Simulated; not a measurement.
# ZnO: the cost of one run

Method: DFT PBEsol, scalar-relativistic, plane waves, PAW.

1 further run of the same task is left out (it didn't finish).

**1. The starting structure**

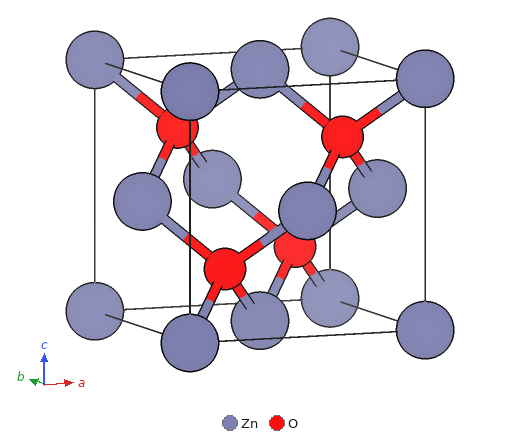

The starting structure, seen slightly off an axis (zinc blue, oxygen red). Atoms on the faces are drawn again on the opposite ones. The cell drawn here is the conventional one.

As a file:

```cif
data_structure
_symmetry_space_group_name_H-M 'F-43m'
_symmetry_Int_Tables_number 216
_cell_length_a 4.6290
_cell_length_b 4.6290
_cell_length_c 4.6290
_cell_angle_alpha 90.000
_cell_angle_beta 90.000
_cell_angle_gamma 90.000
_cell_volume 99.19
loop_
_atom_site_label
_atom_site_type_symbol
_atom_site_symmetry_multiplicity
_atom_site_Wyckoff_symbol
_atom_site_fract_x
_atom_site_fract_y
_atom_site_fract_z
_atom_site_occupancy
Zn1 Zn 4 a 0.00000 0.00000 0.00000 1
O1 O 4 c 0.25000 0.25000 0.25000 1
```

The cell is taken as given, not relaxed at this level.

**2. The reference: the undisturbed cell on the scan's mesh**

Input file input.yaml:

```yaml
crystal:
  lattice:
    - [0.0, 2.3145, 2.3145]
    - [2.3145, 0.0, 2.3145]
    - [2.3145, 2.3145, 0.0]
  atoms:
    - { symbol: Zn, position: [0.0, 0.0, 0.0] }
    - { symbol: O, position: [0.75, 0.75, 0.75] }
basis:
  ecutwfc: 420
kpoints:
  mp_grid: { grid: [12, 12, 12] }
hamiltonian:
  xc: pbesol
scf:
  occupations: { method: gaussian, width: 0.05 }
output:
  forces: true
  stress: true
  eigenvalues: true
  write_density: true
  write_potential: true
  elf: true
  volumetric_format: npy
```

The run is started by

```sh
dft run input.yaml --threads 1 --pin off --max-ram 1228MiB --backend cpu --events-out ev --progress --plain --runs-dir out
```

What time and memory should one allow on 1 thread of Arm Neoverse N1, shared host?

About 6.1 s, with a peak of 0.29 GiB.
